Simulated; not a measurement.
Consider YSn$_{3}$.

Space group Pm-3m; the calculation finds a residual pressure of about 2 GPa at this fixed cell.

```yaml
crystal:
  lattice:
    - [4.66600, 0.00000, 0.00000]
    - [0.00000, 4.66600, 0.00000]
    - [0.00000, 0.00000, 4.66600]
  atoms:
    - { symbol: Y, position: [0.00000, 0.00000, 0.00000] }
    - { symbol: Sn, position: [0.00000, 0.50000, 0.50000] }
    - { symbol: Sn, position: [0.50000, 0.00000, 0.50000] }
    - { symbol: Sn, position: [0.50000, 0.50000, 0.00000] }
```

These are results of DFT PBE, scalar-relativistic, plane waves, PAW, not measurements.

Q: Which states lie at the band edges, or at the Fermi level if it is a metal?

A: The calculation finds no gap at the Fermi level.
The states at the Fermi level: Sn 5p (60 %), Y 4d (25 %) and Sn 5s (15 %) by Löwdin projection on a minimal orbital set; in space Sn about 80 % and Y about 20 %.

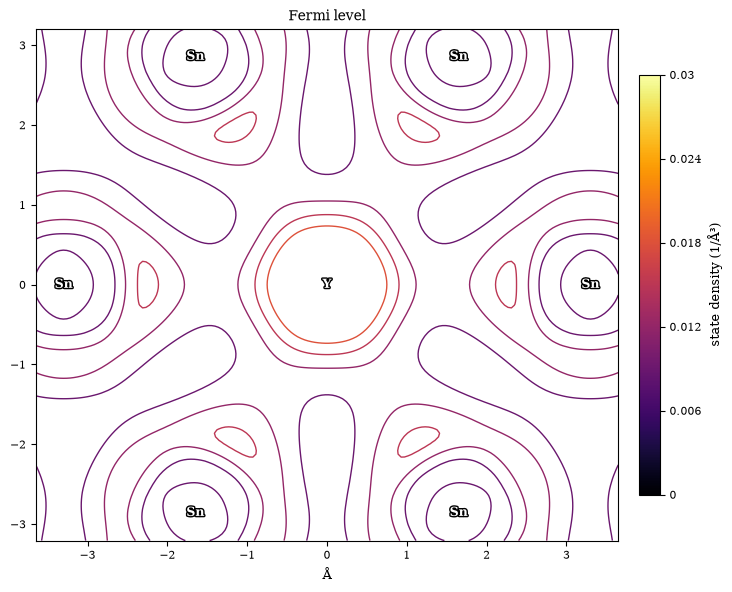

Computed densities of these states (window −0.25 to +0.25 eV about the Fermi level) on the (111) plane of the conventional cell.

The plotted fields are those of the smooth pseudo-waves, so they aren't physical inside the PAW spheres.

Cost of the run: 11 s on 1 thread of Arm Neoverse N1 (shared host), peak memory 0.37 GiB.
